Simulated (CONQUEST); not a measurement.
**Run report: Ga, single-point calculation at one volume of an equation of state**

System: Ga (I4/mmm, 2 atoms in the cell).
Method: Kohn-Sham DFT of a periodic cell, PBE, PseudoDojo NC PBE, no spin polarisation (CONQUEST 1.3).

The structure derives from a Materials Project entry. It belongs to a series of runs on one base structure; here: volume scaled by 0.94.

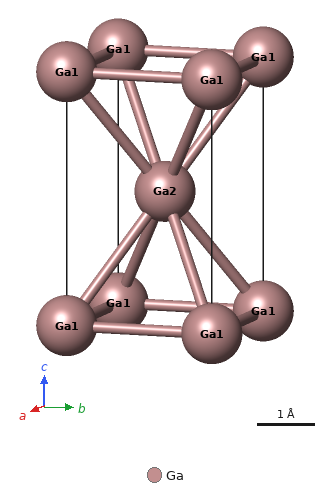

**Figure 1.** The input geometry (ball-and-stick view of the cell of the calculation, seen slightly off an axis; atoms are numbered from 1 in the order of the input).

Input file:
```
IO.Title Ga
IO.Coordinates coords.dat
IO.FractionalAtomicCoords T
IO.Iprint 2
IO.Iprint_init 1
General.NumberOfSpecies 1
General.PseudopotentialType hamann
AtomMove.TypeOfRun static
AtomMove.FullStress T
Grid.PointsAlongX 32
Grid.PointsAlongY 32
Grid.PointsAlongZ 48
DM.SolutionMethod diagon
Diag.MPMesh T
Diag.GammaCentred T
Diag.MPMeshX 10
Diag.MPMeshY 10
Diag.MPMeshZ 6
Diag.kT 0.00183747
minE.SCTolerance 1e-6
SC.MaxIters 100
IO.AtomChargeOutput T
%block ChemicalSpeciesLabel
1 69.720 Ga
%endblock
```

Run on 1 thread of AMD EPYC (Zen 3), 16 GiB of memory available, shared host.

Run as:
```bash
Conquest
```

What the program printed:
```
Simulation cell dimensions:     5.1255 a0 x     5.1255 a0 x     8.5568 a0

      Atomic coordinates (a0)
         Atom         X         Y         Z  Species
            1    0.0000    0.0000    0.0000        1
            2    2.5627    2.5627    4.2784        1

         Monkhorst-Pack mesh:  10 x  10 x   6 gamma-centred
        This calculation includes non-local pseudopotentials,
         with a maximum core radius of      8.05697590

    Job title: Ga
    Job to be run: static calculation

    Ground state search:
      Support functions represented with PAO basis
      1:1 PAO to SF mapping
      Non-spin-polarised electrons
      Solving for the K matrix using diagonalisation
      Using Fermi-Dirac smearing

    Integration grid size:     32 x   32 x   48

    Integration grid spacing:  0.160 a0 x 0.160 a0 x 0.178 a0

    Number of species:  1
    --------------------------------------------------------
    |   #  mass (au)  Charge (e)  SF Rad (a0)  NSF  Label  |
    --------------------------------------------------------
    |   1     69.720      13.000        8.379   18  Ga     |
    --------------------------------------------------------
          SCF tolerance:                 0.00000100
          SCF iterations:               100

    The functional used will be GGA PBE96

           radial cut-off to be used is taken to be max PAO cut-off radius for this species:    8.056976

           greatest ang. mom. for making density from PAOs:  2
    Minimum blocs/proc is      768. Maximum blocs/proc is      768
    set_atom_dens: In set_atomic_density, electrons :      26.000000000000
 matrix_size & matrix_size_padH =           36          36

    Screened ion int: energy:    -122.286894436176 Ha

    new_SC_potl: Starting.  Tolerance:  0.10000E-05

    PulayMixSC: Starting Pulay mixing, A_up =  0.500 A_dn =  0.500
    PulayMixSC: Spin non-polarised calculation.
          Harris-Foulkes Energy            :      -152.924206720925667 Ha
          GroundState Energy (E-(1/2)TS)   :      -152.924319072445883 Ha
          Free Energy (E-TS)               :      -152.924431423966098 Ha
          DFT Total Energy                 :      -152.911056047869522 Ha
          Total number of electrons        :        26.000000000001876
    PulayMixSC: Pulay iteration     1 residual:              0.24280E-02
          Harris-Foulkes Energy            :      -152.916189303690317 Ha
          GroundState Energy (E-(1/2)TS)   :      -152.916303033121380 Ha
          Free Energy (E-TS)               :      -152.916416762552473 Ha
          DFT Total Energy                 :      -152.915522077545120 Ha
          Total number of electrons        :        26.000019065021544
    PulayMixSC: Pulay iteration     2 residual:              0.56850E-03
          Harris-Foulkes Energy            :      -152.915757947925755 Ha
          GroundState Energy (E-(1/2)TS)   :      -152.915872721150521 Ha
          Free Energy (E-TS)               :      -152.915987494375287 Ha
          DFT Total Energy                 :      -152.915761418507429 Ha
          Total number of electrons        :        26.000029688588299
    PulayMixSC: Pulay iteration     3 residual:              0.15183E-03
          Harris-Foulkes Energy            :      -152.915762381378869 Ha
          GroundState Energy (E-(1/2)TS)   :      -152.915877133527516 Ha
          Free Energy (E-TS)               :      -152.915991885676135 Ha
          DFT Total Energy                 :      -152.915762207074067 Ha
          Total number of electrons        :        26.000037039460658
    PulayMixSC: Pulay iteration     4 residual:              0.98881E-05
          Harris-Foulkes Energy            :      -152.915762565276225 Ha
          GroundState Energy (E-(1/2)TS)   :      -152.915877301755756 Ha
          Free Energy (E-TS)               :      -152.915992038235288 Ha
          DFT Total Energy                 :      -152.915762510969671 Ha
          Total number of electrons        :        26.000037027046126
    PulayMixSC: Pulay iteration     5 residual:              0.56172E-05
          Harris-Foulkes Energy            :      -152.915762517496347 Ha
          GroundState Energy (E-(1/2)TS)   :      -152.915877268312414 Ha
          Free Energy (E-TS)               :      -152.915992019128481 Ha
          DFT Total Energy                 :      -152.915762517515503 Ha
          Total number of electrons        :        26.000037760332575
    PulayMixSC: Pulay iteration     6 residual:              0.10795E-06
    PulayMixSC: Reached SCF tolerance of  0.10795E-06 after      6 iterations
      | Number of electrons      =        26.000038
      |* band energy as 2Tr[K.H] =       -16.756426052922642 Ha
      |  screened ion-ion energy =      -122.286894436176425 Ha
      |  Ha correction           =         1.012098812019996 Ha
      |  XC correction           =       -14.884541151885836 Ha
      | GS Energy as E-(1/2)TS   =      -152.915877268312414 Ha
      | Free Energy as E-TS      =      -152.915992019128481 Ha
      |* Harris-Foulkes energy   =      -152.915762517496347 Ha
      |* DFT total energy        =      -152.915762517515503 Ha
      |  estimated accuracy      =         0.000000000019156 Ha

    force: Forces on atoms (Ha/a0)
    force:  Atom   X              Y              Z
    force:     1   0.0000000000   0.0000000000  -0.0000000000
    force:     2   0.0000000000   0.0000000000  -0.0000000000

    force: Maximum force :        0.00000000(Ha/a0) on atom         1 in z direction
    force: Force Residual:        0.00000000 Ha/a0
    force: Total stress:        -10.46918416     0.00000000     0.00000000 GPa
                             0.00000000   -10.46918416     0.00000000
                             0.00000000     0.00000000    -8.60559021
    force: Average pressure:      9.84798618 GPa

    force: Finished force
    get_E_and_F: Change in energy during last step of electronic optimisation:  0.47780E-07

    BIBLIOGRAPHY: Please consider citing the following references in the conquest.bib file

    CONQUEST:         Bowler2002pt, Miyazaki2004, Nakata2020
    Basis:            Bowler2019
    DM:               Bowler:2006xr
    Pseudopotentials: Hamann2013, Bowler2019
    XC functional:    Perdew1996
```

File coords.dat:
```
    5.1254578867     0.0000000000     0.0000000000
    0.0000000000     5.1254578867     0.0000000000
    0.0000000000     0.0000000000     8.5568415181
2
  0.0000000000   0.0000000000   0.0000000000 1 T T T
  0.5000000000   0.5000000000   0.5000000000 1 T T T
```

Key numbers:

- outcome: converged
- space group (tolerance 0.01 Å): I4/mmm (139)
- electrons treated: 26
- free energy: −4161.0561 eV
- Fermi energy: −4.953 eV
- gap on the k-point mesh: none (metallic)
- pressure: 9.85 GPa
- largest force (length of the vector): under 0.001 eV/Å
- wall time: 2.5 min
- peak memory: 0.75 GiB

The cell is under a pressure of 9.8 GPa at this level, so it is not at its volume of zero pressure.
